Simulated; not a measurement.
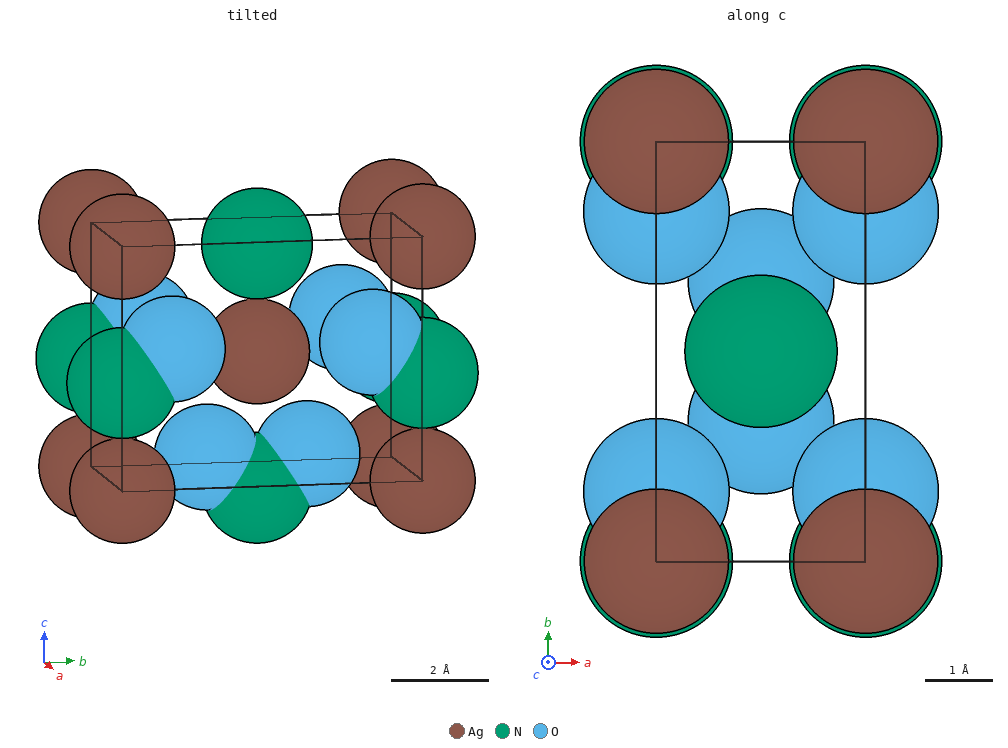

Crystal structure, space-filling style, seen slightly off an axis and along the c axis. The wireframe shows the conventional unit cell.

AgNO₂, space group Imm2 (No. 44), a = 3.159 Å, b = 6.336 Å, c = 5.114 Å, α = 90.00°, β = 90.00°, γ = 90.00°. The cell started as a structure as deposited in the Crystallography Open Database. Earlier steps of the study may have refined or changed the cell and positions. The program was used for an electronic-structure calculation on it.

This one geometry was computed with an electronic-structure code (DFT, plane waves, PAW) at six levels of theory: r2SCAN0, LDA, LC-wPBE, PBE, dielectric-dependent PBE0 (fraction 1/eps_inf of PBE) and r2SCAN.

Q: Which level gives the highest pressure at this volume, and what does that say about its equilibrium volume?

A: Highest: PBE (5.6 GPa), which points to the largest equilibrium volume. Lowest, with the smallest volume: LDA (-4.9 GPa). Levels within 0.5 GPa of each other can't be told apart.

Q: How does the band gap change with the level of theory?

A: LDA: a gap of 1.01 eV, indirect; PBE: a gap of 1.12 eV, indirect; r2SCAN: a gap of 1.37 eV, indirect; dielectric-dependent PBE0 (fraction 1/eps_inf of PBE): a gap of 3.08 eV, indirect; r2SCAN0: a gap of 3.64 eV, indirect; LC-wPBE: a gap of 8.17 eV, indirect.

Q: Collect the results in a table.

A:
| level | cutoff (eV) | k-mesh of the run's cell | gap (eV) | pressure (GPa) |
| --- | --- | --- | --- | --- |
| r2SCAN0 | 500 | 6×6×6 | 3.64 | -1.4 |
| LDA | 420 | 10×10×10 | 1.01 | -4.9 |
| LC-wPBE | 420 | 6×6×6 | 8.17 | 0.1 |
| PBE | 420 | 10×10×10 | 1.12 | 5.6 |
| dielectric-dependent PBE0 (fraction 1/eps_inf of PBE) | 420 | 6×6×6 | 3.08 | 1.8 |
| r2SCAN | 500 | 10×10×10 | 1.37 | 1.3 |

Gaps are taken on the k-mesh, the band path or extra points of each run.

Time and hardware: 6 timed runs behind this (inputs of 4 atoms) took 21 s to 7.7 min of wall time each (median 2.1 min), on 2 threads (processor not recorded). Among them: LDA single point, 21 s; PBE band structure, 25 s; r2SCAN single point, 47 s; LC-wPBE single point, 3.4 min; r2SCAN0 single point, 7.7 min. Launch command: `dft run input.yaml --threads 2 --pin off --max-ram 2211MiB --backend cpu --events-out ev --progress --plain --runs-dir out`. Each time covers all that its run computed. The program was a development build.
